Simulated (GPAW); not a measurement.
## Electronic structure of ZnCl2 in real space

```
Zn Cl
1.0
     3.77400    0.00000    0.00000
    -1.88700    3.26838    0.00000
     0.00000    0.00000   17.76500
Zn Cl
3 6
Direct
  0.00000 0.00000 0.00000
  0.66667 0.33333 0.33333
  0.33333 0.66667 0.66667
  0.66667 0.33333 0.08333
  0.33333 0.66667 0.41667
  0.00000 0.00000 0.75000
  0.00000 0.00000 0.25000
  0.66667 0.33333 0.58333
  0.33333 0.66667 0.91667
```

Space group R-3m; not relaxed (largest force 1.1 eV/Å); computed pressure about −6 GPa in this cell.

Theory: GPAW Kohn-Sham DFT of a periodic cell, PW91, PAW data sets made by gpaw-setup for the functional in GPAW.

The density is the valence pseudo-density of a PAW calculation; it isn't the true density close to the nuclei.

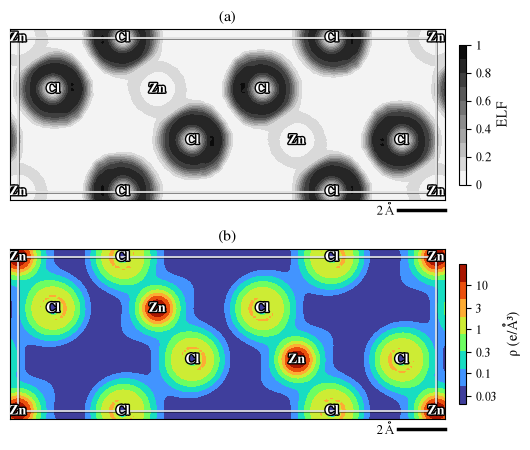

Figure 1. (a) electron localisation function; (b) valence pseudo-density on the (110) plane of the conventional cell.

Question: Interpret the plot.

Answer: The plane passes through Zn and Cl nuclei.
Zn–Cl (2.63 Å): ρ at the midpoint is about 0.28 e/Å³, with its minimum of 0.25 e/Å³ about 1.2 Å from Zn; the ELF peaks at about 0.85 in the valence shell of Cl, 0.9 Å from its nucleus, and drops to about 0.15 between the two atoms; no shared electron pair shows on this line.
Between the atoms the lowest density in this plane is 0.004 e/Å³.
The ELF also peaks beside Cl, away from the bonds: lone-pair regions.

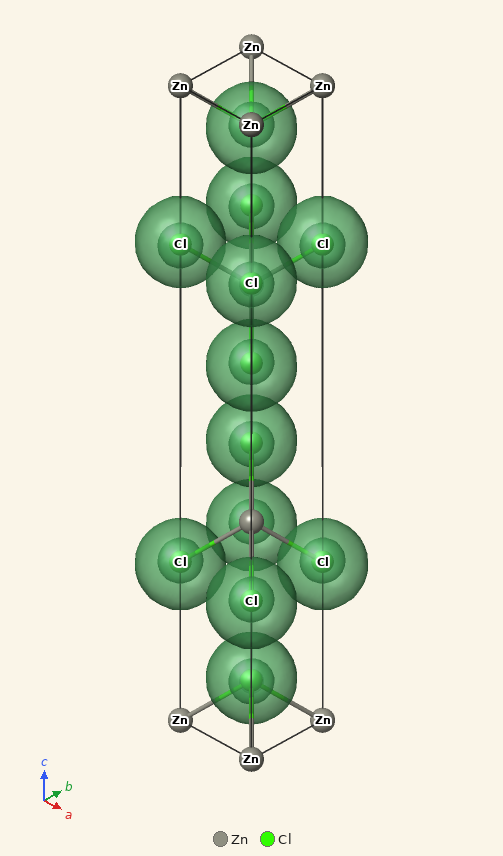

Figure 2. Isosurface of the electron localisation function at 0.7 (green), seen at an oblique angle. Only the valence region is drawn (cores and ρ < 0.01 e/Å³ removed). Sticks mark near contacts.

Question: Identify the bonds, lone pairs and shells in this picture.

Answer: At this value the surface marks out six regions wrapped around Cl (the valence shell of each), counted in one cell of 9 atoms. Regions shared between cells count once.

Question: Does the calculation make it a metal, or give it a gap?

Answer: It is gapped, with a Kohn–Sham gap of 3.2 eV on the k-point mesh (the band edges may lie off the mesh, which would make the gap smaller).

Timing: the GPAW run behind this (3 atoms in its input) needed 14 s (wall time) on one thread of AMD EPYC 9R45 (Zen 5). The host was shared, so the time is rough.
